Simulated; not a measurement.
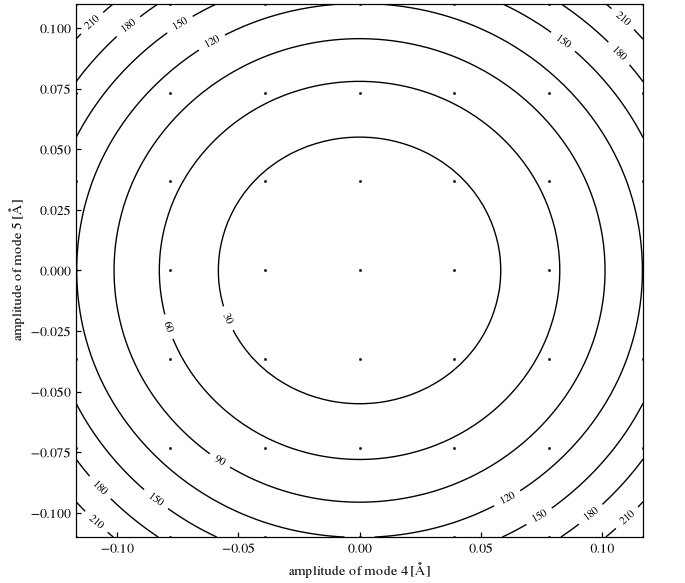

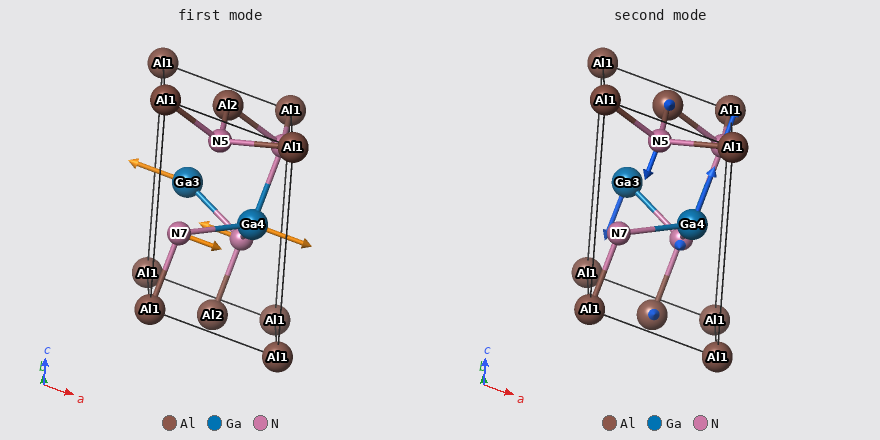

Energy landscape of AlGaN2 (P3m1, No. 156; 8 atoms in the cell). The energy is mapped over two normal modes frozen in (zone-centre modes of the 8-atom cell of this scan, which folds in the wave vector (0, 1/2, 1/2) of the primitive cell). The first coordinate is: amplitude of mode 4 (176 cm⁻¹), largest displacement; the second: amplitude of mode 5 (182 cm⁻¹), largest displacement. Nothing is relaxed (the cell and all other modes fixed). Grid: 7 × 7 points; 16 points were computed and 33 follow by symmetry. Points are written as (first, second). All energies are given in meV per cell relative to the lowest grid point. Computed with DFT LDA, scalar-relativistic, plane waves, PAW. Settings: cutoff 520 eV, k-mesh 8×8×8, gaussian smearing 0.05 eV, no spin polarisation.

Drawn: contour lines labelled in meV, dots at the grid points. Between grid points the surface is interpolated. The second picture is the structure at the lowest point

Question: Where are the wells?

Answer: The lowest grid point is at (0.000 Å, 0.000 Å). It is the only kind of minimum in the scanned range. The highest grid point, (−0.117 Å, −0.110 Å), lies 240 meV above the lowest. The gap on the k-mesh is 3.1 eV at the lowest point and runs from 3.0 to 3.1 eV over the map.

The values on the grid:

| second ↓, first → | −0.117 | −0.078 | −0.039 | 0.000 | 0.039 | 0.078 | 0.117 |
| --- | --- | --- | --- | --- | --- | --- | --- |
| 0.110 | 240 | 173 | 133 | 120 | 133 | 173 | 240 |
| 0.073 | 173 | 106 | 66 | 53 | 66 | 106 | 173 |
| 0.037 | 134 | 67 | 27 | 13 | 27 | 67 | 134 |
| 0.000 | 121 | 54 | 13 | 0 | 13 | 54 | 121 |
| −0.037 | 134 | 67 | 27 | 13 | 27 | 67 | 134 |
| −0.073 | 173 | 106 | 66 | 53 | 66 | 106 | 173 |
| −0.110 | 240 | 173 | 133 | 120 | 133 | 173 | 240 |

The input of one point:

```yaml
crystal:
  lattice:
    - [-3.1189806627, 0.0, 0.0]
    - [0.0, 5.4022329756, 0.0]
    - [1.5594903313, -2.7011164878, -5.0529358919]
  atoms:
    - { symbol: Al, position: [0.0002667762, 0.0002667762, 0.0005335524] }
    - { symbol: Al, position: [0.5002667762, 0.5002667762, 0.0005335524] }
    - { symbol: Ga, position: [0.2514161883, 0.918082855, 0.5028323767] }
    - { symbol: Ga, position: [0.7514161883, 0.418082855, 0.5028323767] }
    - { symbol: "N", position: [0.4435431254, 0.1102097921, 0.8870862508] }
    - { symbol: "N", position: [0.9435431254, 0.6102097921, 0.8870862508] }
    - { symbol: "N", position: [0.1865739051, 0.1865739051, 0.3731478101] }
    - { symbol: "N", position: [0.6865739051, 0.6865739051, 0.3731478101] }
basis:
  ecutwfc: 520.0
kpoints:
  mp_grid: { grid: [8, 8, 8] }
hamiltonian:
  xc: lda
  pseudopotentials: { kind: paw, paw: { folder: soft_1 } }
scf:
  occupations: { method: gaussian, width: 0.05 }
output:
  forces: true
  stress: true
  eigenvalues: true
  write_density: true
  write_potential: true
  elf: true
  volumetric_format: npy
```

Each point was launched as `dft run input.yaml --threads 2 --pin off --max-ram 4096MiB --backend cpu --events-out ev --progress --plain --runs-dir out`. The whole map (16 points run) took 22 min on 2 threads of Arm Neoverse N1, with other jobs on the host.
